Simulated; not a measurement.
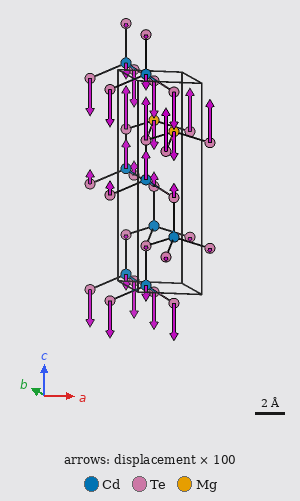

A relaxation of crystalline MgCd$_{3}$Te$_{4}$ (set up in P3m1). The starting structure is drawn; purple arrows show the displacements (the part carried along by the change of the cell is left out), magnified 100 times.

Style: ball-and-stick. Shown: the cell of the calculation, repeated 1 × 2 × 1 with one cell outlined, slightly off an axis.

Case: superlattice of 3 and 1 planes along [0 0 1].

Method: DFT PBEsol, scalar-relativistic, plane waves, PAW. (plane-wave cutoff 420 eV; k-point mesh 6 × 6 × 2; occupations gaussian; smearing width 0.02 eV; no spin polarisation; cell and atoms relaxed; force threshold 0.01 eV/Å; at most 45 steps)

What happened in the run?

Answer. The energy falls by 4.4 meV per cell of the calculation in 1 accepted move (3 points after the start). The largest force component goes from 0.14 to 0.0026 eV/Å. The pressure goes from 0.01 to −0.01 GPa. The line search rejected the trial step at point 1 of the run. The SCF was repeated once at an unchanged geometry on a basis and grid sized afresh for the cell, which shifted the energy by less than 0.05 meV per cell of the calculation at most. A Te atom moves most relative to the cell: 0.031 Å along +c. By element the largest moves are Te 0.031 Å, Cd 0.021 Å, Mg 0.021 Å. The drawn cell changes at constant volume: a = b 4.575 → 4.579 Å (+0.1 %), c 15.008 → 14.975 Å (−0.2 %). Some distances before and after: Mg–Te 2.804 → 2.789 Å, Cd–Te 2.804 → 2.810 Å. The space group stays P3m1 (No. 156). Cost: 54 s on 2 threads of Arm Neoverse V2, with other jobs on the host, peak memory 0.69 GiB.
